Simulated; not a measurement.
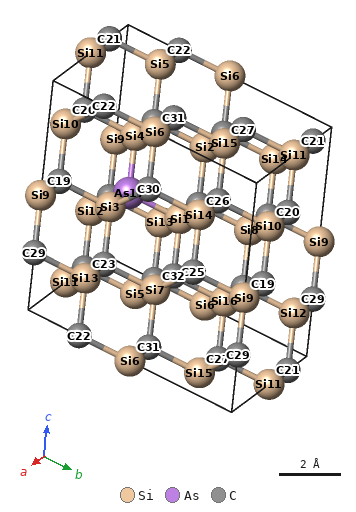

Starting structure of a defect cell of composition Si$_{16}$AsC$_{15}$. The picture is a ball-and-stick view of the cell of the calculation (origin shifted), seen slightly off an axis.

Theory: DFT PBE, scalar-relativistic, plane waves, PAW.

Input file:
```yaml
crystal:
  lattice:
    - [-4.3797259396, -4.3797259396, 4.3797259396]
    - [4.3797259396, -4.3797259396, -4.3797259396]
    - [4.3797259396, 4.3797259396, 4.3797259396]
  atoms:
    - { symbol: Si, position: [0.25, 0.75, 0.25], spin: 0.2 }
    - { symbol: Si, position: [0.0, 0.75, 0.5] }
    - { symbol: Si, position: [0.5, 0.5, 0.25], spin: 0.2 }
    - { symbol: Si, position: [0.25, 0.5, 0.5], spin: 0.2 }
    - { symbol: Si, position: [0.0, 0.5, 0.75] }
    - { symbol: Si, position: [0.75, 0.75, 0.75] }
    - { symbol: Si, position: [0.5, 0.75, 0.0] }
    - { symbol: Si, position: [0.0, 0.0, 0.25] }
    - { symbol: Si, position: [0.75, 0.25, 0.25] }
    - { symbol: Si, position: [0.5, 0.25, 0.5] }
    - { symbol: Si, position: [0.25, 0.25, 0.75] }
    - { symbol: Si, position: [0.0, 0.25, 0.0], spin: 0.2 }
    - { symbol: Si, position: [0.75, 0.5, 0.0] }
    - { symbol: Si, position: [0.75, 0.0, 0.5] }
    - { symbol: Si, position: [0.5, 0.0, 0.75] }
    - { symbol: Si, position: [0.25, 0.0, 0.0] }
    - { symbol: As, position: [0.25, 0.5, 0.25], spin: 0.2 }
    - { symbol: C, position: [0.0, 0.5, 0.5] }
    - { symbol: C, position: [0.5, 0.25, 0.25] }
    - { symbol: C, position: [0.25, 0.25, 0.5] }
    - { symbol: C, position: [0.0, 0.25, 0.75] }
    - { symbol: C, position: [0.75, 0.5, 0.75] }
    - { symbol: C, position: [0.5, 0.5, 0.0] }
    - { symbol: C, position: [1.0, 0.75, 0.25] }
    - { symbol: C, position: [0.75, 0.0, 0.25] }
    - { symbol: C, position: [0.5, 0.0, 0.5] }
    - { symbol: C, position: [0.25, 0.0, 0.75] }
    - { symbol: C, position: [0.0, 0.0, 0.0] }
    - { symbol: C, position: [0.75, 0.25, 0.0] }
    - { symbol: C, position: [0.75, 0.75, 0.5] }
    - { symbol: C, position: [0.5, 0.75, 0.75] }
    - { symbol: C, position: [0.25, 0.75, 0.0] }
  host:
    lattice:
      - [0.0, 2.1898629698, 2.1898629698]
      - [2.1898629698, 0.0, 2.1898629698]
      - [2.1898629698, 2.1898629698, 0.0]
    atoms:
      - { symbol: Si, position: [0.25, 0.25, 0.25] }
      - { symbol: C, position: [0.0, 0.0, 0.0] }
basis:
  ecutwfc: 420
  xc_grid: 2
kpoints:
  mp_grid: { grid: [2, 2, 2], shift: [0.5, 0.5, 0.5] }
hamiltonian:
  xc: pbe
scf:
  occupations: { method: gaussian, width: 0.02 }
  lower_state_search: "off"
output:
  forces: true
  stress: false
  eigenvalues: true
  populations: true
  charged_corrections:
    defect_position: [0.25, 0.5, 0.25]
    epsilon: [[10.3875, 0.0, 0.0], [0.0, 10.3875, 0.0], [0.0, 0.0, 10.3875]]
  write_density: true
  write_potential: true
  elf: true
  volumetric_format: npy
magnetization:
  spin_polarized: true
relax:
  adjacent_minimum: "off"
  f_tol: 0.03
  max_steps: 40
```

Run as
```bash
dft run input.yaml --threads 8 --pin off --max-ram 16384MiB --backend cpu --events-out ev --progress --plain --runs-dir out
```

**Where does the relaxation end?**

The largest moves, 0.32 Å, are those of Si1, Si3, Si4 and Si12. Si1 goes along +b. By element the largest moves are Si 0.32 Å, C 0.06 Å. As stays in place. The cell doesn't change. Among the contacts that change: Si1–Si12 3.097 → 3.617 Å, Si12–As17 1.896 → 2.215 Å, Si12–C21 1.896 → 1.859 Å, Si10–C22 1.896 → 1.872 Å. Bond angles that change, for instance: Si4–C31–Si7 109.5° → 100.6°, As17–Si12–C21 109.5° → 101.1°, C21–Si12–C28 109.5° → 116.4°. Over 4 geometry steps the energy falls by 6.880 eV per cell of the calculation. The largest force component goes from 7.4 to 0.016 eV/Å.

Step by step:

```csv
step,"E − E(0), meV/atom","largest force component, eV/Å"
0,0.00,7.4217
1,-189.67,1.9531
2,-213.65,0.4074
3,-214.99,0.0456
4,-215.01,0.0159
```

The end point in the same view:

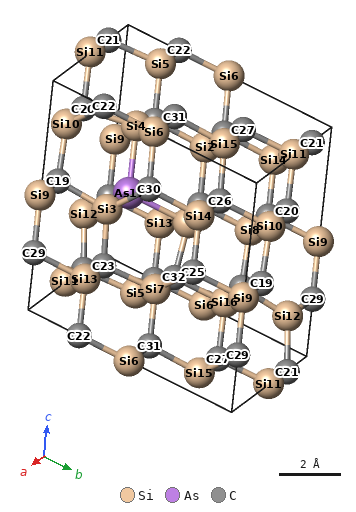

Limits of the set-up: the k-point mesh may be coarse for a cell with partly filled bands; the periodic images lie only 7.6 Å apart, so the values are limited by the cell's size.

Cost: the PBE relaxation behind this (32 atoms in its input) took 21 s on 8 threads of Arm Neoverse V1, with a peak memory of 1 GiB. The machine was shared with other jobs. The program was a development build.
